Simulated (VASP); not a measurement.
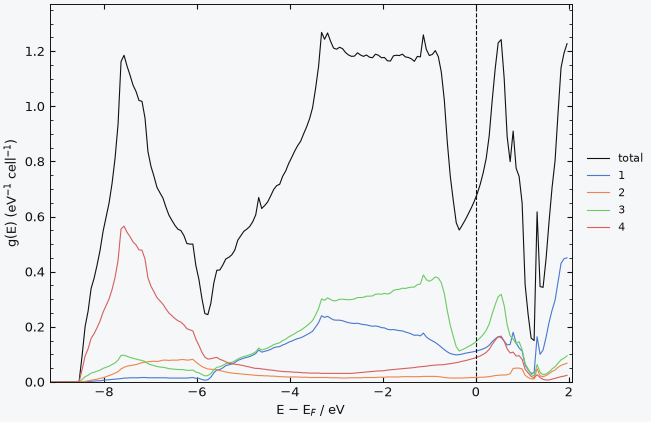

Density of states. Energies are counted from the Fermi level. The partial curves are projected inside the PAW spheres; the rest of the total lies in parts that aren't drawn and between the spheres.

The material is rocksalt SnAs, space group Fm-3m (No. 225), 2 atoms in the primitive cell; cubic a = 5.721 Å.

Level of theory: PBEsol, VASP PAW PBE potentials, release 64 (Sn_d, As), no spin polarisation, no spin-orbit coupling, 12×12×12 k mesh in the self-consistent step, 520 eV cutoff, Gaussian smearing of 0.1 eV; code VASP 6.6.1.

### The numbered curves are projections. Which is which? The candidates: As p, As s, Sn p, Sn s.

1 is Sn p; 2 is As s; 3 is As p; 4 is Sn s.

### Metal or insulator, and how many states lie at the Fermi level?

It is a metal. The density of states at the Fermi level is about 0.68 per eV and cell (mean within 0.25 eV), or 0.34 per atom.

The density of states was taken on a 18×18×18 mesh with the tetrahedron method. The PAW data sets were made with another functional. Spin-orbit coupling is left out, which matters for Sn and As. The cell was derived from a database entry in an earlier step, so it needn't be the measured one.

The VASP run behind this (2 atoms in its input) took 64 s of wall time on one MPI rank of Intel Xeon Platinum 8488C (Sapphire Rapids). Launch command: `mpirun -np 1 vasp_std > vasp.out`. The host was shared, so the time is rough.
